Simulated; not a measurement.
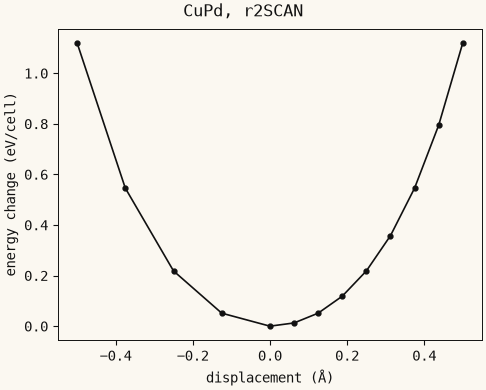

The figure shows the energy change against displacement for CuPd, space group Pm-3m (No. 221).

Starting cell:
```
CELL_PARAMETERS angstrom
2.98800 0.00000 0.00000
0.00000 2.98800 0.00000
0.00000 0.00000 2.98800
ATOMIC_POSITIONS crystal
Cu 0.00000 0.00000 0.00000
Pd 0.50000 0.50000 0.50000
```

How it was computed, with an electronic-structure code: all atoms of one element of a crystal moved along a line, all else fixed, by plane-wave density functional theory with PAW datasets, free energies less that of the undisturbed cell, pressure positive in compression; scalar-relativistic. Level: r2SCAN, no spin polarisation.

- wave cutoff: 500 eV
- k mesh: 16×16×16
- occupations: Gaussian
- smearing width: 0.15 eV
- k shift: (0, 0, 0) (mesh steps)
- start: as given
- moved element: Cu
- direction: (−0.5774, −0.5774, −0.5774) (Cartesian unit vector)

The points at displacement −0.375, −0.125, 0.25 and 0.5 follow from computed ones by symmetry.

From this curve and the settings, what does the calculation give for the force along the direction (sum over moved atoms) and pressure at the same points?

The force along the direction (sum over moved atoms) falls from 5.9 eV/Å at displacement −0.5000 Å to −5.9 eV/Å at 0.5000 Å, and changes sign near 0.00 Å. The pressure goes from 21.0 GPa at displacement −0.5000 Å to 21.0 GPa at 0.5000 Å, not monotonically, with a low of −1.4 GPa at 0.0000 Å, and changes sign near −0.13 Å and 0.13 Å.

| displacement (Å) | force along the direction (sum over moved atoms) (eV/Å) | pressure (GPa) |
| --- | --- | --- |
| −0.5000 | 5.9 | 21.0 |
| −0.3750 | 3.5 | 10.3 |
| −0.2500 | 1.9 | 3.5 |
| −0.1250 | 0.8 | −0.2 |
| 0.0000 | 0.0 | −1.4 |
| 0.0625 | −0.4 | −1.1 |
| 0.1250 | −0.8 | −0.2 |
| 0.1875 | −1.3 | 1.3 |
| 0.2500 | −1.9 | 3.5 |
| 0.3125 | −2.6 | 6.5 |
| 0.3750 | −3.5 | 10.3 |
| 0.4375 | −4.5 | 15.1 |
| 0.5000 | −5.9 | 21.0 |

Limits of the calculation: reference crystal is not relaxed.

Cost: 9 of the runs behind this (r2SCAN single point; inputs of 2 atoms) needed 15 to 67 s of wall time each (median 51 s), on one thread of Arm Neoverse V2. Launch command: `dft run input.yaml --threads 1 --pin off --max-ram 2560MiB --backend cpu --events-out ev --progress --plain --runs-dir out`. The hosts were shared, so the times are rough. The program was a development build.
